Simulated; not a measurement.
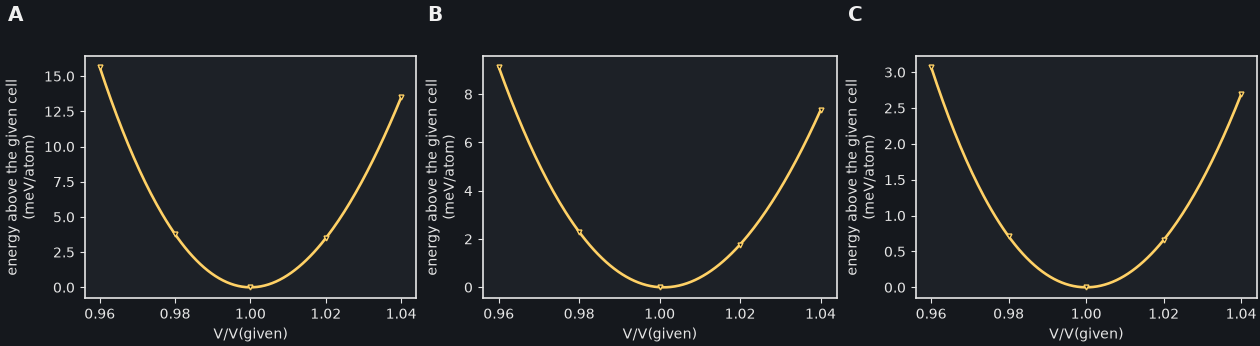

Each panel shows the energy above the given cell against V/V(given) for one of these solids: LiF, Fm-3m (No. 225), 8.3 Å³/atom; Si₂Mo, I4/mmm (No. 139), 13.2 Å³/atom; ZnO, P6_3mc (No. 186), 12.0 Å³/atom.

Method: plane-wave density functional theory, PAW datasets, Gaussian smearing 0.05 eV: equation of state, the given zero-pressure cell scaled in volume with shape and atoms relaxed (as far as symmetry leaves them free). Level: PBE with D4, no spin polarisation. The state reached is without moments.

Q: Match the panels to the solids.

A: A is Si₂Mo (energy above the given cell from 0.00 meV/atom to 15.64 meV/atom); B is ZnO (energy above the given cell from 0.00 meV/atom to 9.12 meV/atom); C is LiF (energy above the given cell from 0.00 meV/atom to 3.07 meV/atom).

Cost: 15 of the runs behind this (inputs of 2 to 4 atoms) took 0.47 to 4.1 s of wall time each (median 2.6 s), on 4 threads of Arm Neoverse V1 or Arm Neoverse V2. The hosts were shared with other jobs. The program was a development build.
